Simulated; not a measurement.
CrB: several calculations on one system

## 1. Relaxation

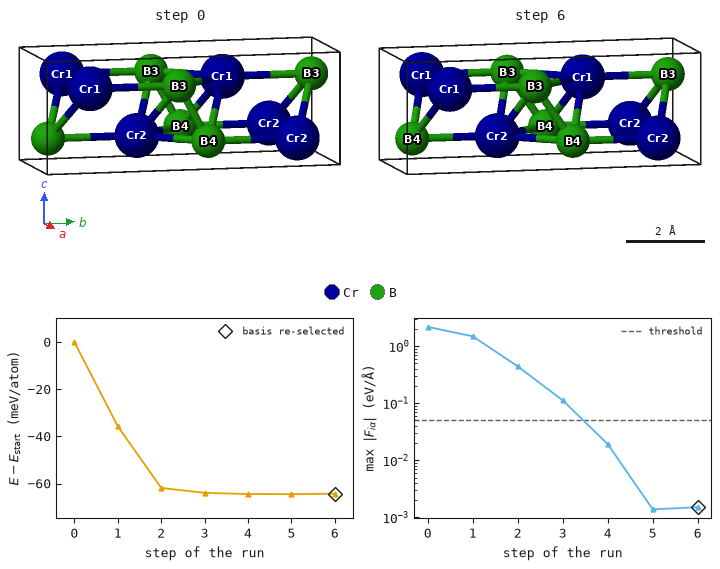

First and last geometry of a relaxation of solid CrB (set up in Cmcm) (coarse preliminary run), with the history of the run. The picture is a ball-and-stick view of the conventional cell (2 times the calculation's cell), seen slightly off an axis. Lengths and directions refer to the drawn axes.

All numbers below come from DFT PBE, scalar-relativistic, plane waves, PAW. Settings: plane-wave cutoff 420 eV; k-point mesh 8 × 8 × 6; occupations gaussian; smearing width 0.1 eV; no spin polarisation; cell and atoms relaxed; force threshold 0.05 eV/Å; at most 80 steps.

Q: What do the curves and the structures tell?

A: It converged. The energy falls by 64.3 meV per atom in 5 accepted moves (6 points after the start). The largest force component goes from 2.2 to 0.0015 eV/Å. The pressure goes from −0.40 to −0.04 GPa. The SCF was repeated once at an unchanged geometry on a basis and grid sized afresh for the cell, which shifted the energy by 0.2 meV per atom at most. The largest moves relative to the cell, 0.11 Å, are those of B3 and B4. B4 goes along +b. By element the largest moves are B 0.11 Å, Cr 0.01 Å. Cell: a 2.960 → 2.924 Å (−1.2 %), b 7.810 → 7.838 Å (+0.4 %), c 2.940 → 2.914 Å (−0.9 %). Volume −1.7 %. Among the contacts that change: B3–B4 1.665 → 1.774 Å, Cr1–B3 2.374 → 2.274 Å, Cr1–B3 (another image) 2.129 → 2.201 Å, Cr1–B4 2.217 → 2.159 Å. The space group stays Cmcm (No. 63). Cost: 27 s on 1 thread of Arm Neoverse V1 (shared host), peak memory 0.35 GiB.

## 2. Relaxation

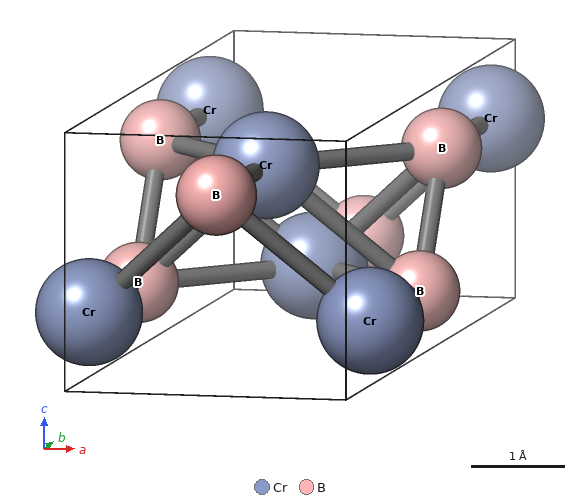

Crystalline CrB (set up in Cmcm), before the relaxation. A ball-and-stick model of the cell of the calculation, seen slightly off an axis.

Case: biaxial strain in the a-b plane of +6.0 %; c and atoms relaxed.

All numbers below come from DFT PBE, scalar-relativistic, plane waves, PAW.

Input
```yaml
crystal:
  lattice:
    - [3.100089316, 0.0, 0.0]
    - [0.0, 8.3074113538, 0.0]
    - [0.0, 0.0, 2.8092189988]
  atoms:
    - { symbol: Cr, position: [0.0, 0.143211789, 0.25] }
    - { symbol: Cr, position: [0.5, 0.356788211, 0.75] }
    - { symbol: Cr, position: [0.5, 0.643211789, 0.25] }
    - { symbol: Cr, position: [0.0, 0.856788211, 0.75] }
    - { symbol: B, position: [0.0, 0.435225747, 0.25] }
    - { symbol: B, position: [0.5, 0.064774253, 0.75] }
    - { symbol: B, position: [0.5, 0.935225747, 0.25] }
    - { symbol: B, position: [0.0, 0.564774253, 0.75] }
basis:
  ecutwfc: 420
kpoints:
  mp_grid: { grid: [12, 6, 12] }
hamiltonian:
  xc: pbe
scf:
  occupations: { method: gaussian, width: 0.1 }
output:
  forces: true
  stress: true
  eigenvalues: true
relax:
  adjacent_minimum: "off"
  f_tol: 0.008
  max_steps: 40
  cell: { stress_tol: 0.015, fix: [a, b, gamma] }
```

Launched with:
```bash
dft run input.yaml --threads 1 --pin off --max-ram 2560MiB --backend cpu --events-out ev --progress --plain --runs-dir out
```

### What does the optimiser find from here?

The largest moves relative to the cell, 0.012 Å, are those of Cr1, Cr2, Cr3 and Cr4. Cr1 goes along −b. B stays in place. Cell: a unchanged at 3.100 Å, b unchanged at 8.307 Å, c 2.809 → 2.826 Å (+0.6 %). Volume +0.6 %. Among the contacts that change: Cr1–Cr2 2.743 → 2.763 Å, Cr1–Cr4 2.763 → 2.746 Å, Cr1–B5 2.426 → 2.438 Å, Cr1–B7 2.321 → 2.312 Å. The space group stays Cmcm (No. 63). Over 5 accepted moves (7 points after the start) the energy falls by 1.0 meV per atom. The largest force component goes from 0.16 to under 0.0001 eV/Å. Pressure: −18.24 GPa at the start and −19.36 GPa at the end. At 2 points the geometry stayed and the basis and grid were re-selected for the new cell (energy shift of 0.1 meV per atom at most each time). The run took 4.9 min on 1 thread of Arm Neoverse V1 (shared host), peak memory 0.69 GiB.

History of the run:

| step | E − E(0), meV/atom | largest force component, eV/Å | pressure, GPa | volume, Å³/atom | note |
| --- | --- | --- | --- | --- | --- |
| 0 | 0.00 | 0.1552 | -18.24 | 9.043 |  |
| 1 | -0.83 | 0.0709 | -19.29 | 9.089 |  |
| 2 | -0.93 | 0.0128 | -19.45 | 9.100 |  |
| 3 | -0.94 | 0.0025 | -19.30 | 9.096 |  |
| 4 | -0.94 | 0.0003 | -19.36 | 9.098 |  |
| 5 | -1.00 | 0.0004 | -19.35 | 9.098 | same geometry, new basis |
| 6 | -1.00 | 0.0000 | -19.36 | 9.098 |  |
| 7 | -1.00 | 0.0000 | -19.36 | 9.098 | same geometry, new basis |

## 3. A change

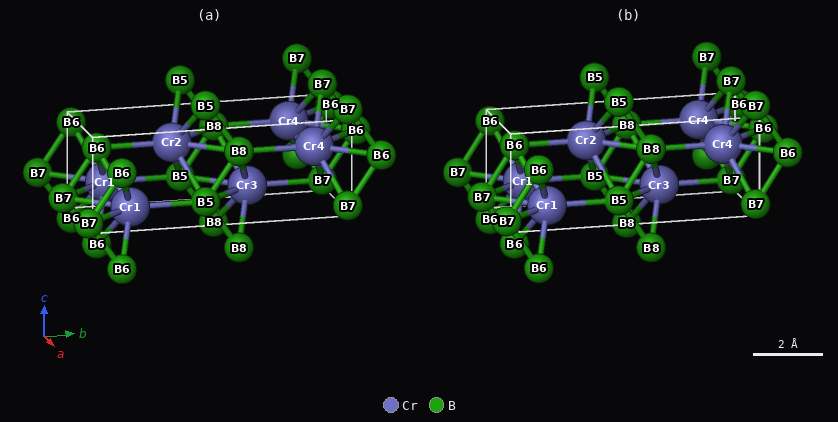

Left: solid CrB (set up in Cmcm). Right: the same structure after one change, at the same scale. Style: ball-and-stick. Shown: the cell of the calculation, slightly off an axis.

Theory: DFT PBE, scalar-relativistic, plane waves, PAW. Set-up: plane-wave cutoff 420 eV; k-point mesh 12 × 6 × 12; occupations gaussian; smearing width 0.1 eV; no spin polarisation.

### What distinguishes the right structure from the left one?

Biaxial strain in the a–b plane, −4.0 %, is applied. The c axis and the atoms are relaxed.

### What does the change do?

Energy change: +58.6 meV per atom. The pressure goes from 0.0 to 19.9 GPa. The principal stresses (compression positive) are 33.1 GPa along b, 26.6 GPa along a, none along the third axis. The drawn cell changes as follows: a 2.925 → 2.808 Å (−4.0 %), b 7.837 → 7.524 Å (−4.0 %), c 2.914 → 2.987 Å (+2.5 %); the volume changes by −5.5 %. The largest moves relative to the cell, 0.010 Å, are those of Cr1, Cr2, Cr3 and Cr4. Cr2 goes along −b. Largest moves by element: Cr 0.010 Å, B 0.001 Å. Among the bonded contacts that change: B–Cr 2.274 → 2.172 Å, B–Cr 2.201 → 2.121 Å, B–Cr 2.159 → 2.140 Å, B–B 1.774 → 1.783 Å. The space group stays Cmcm (No. 63).
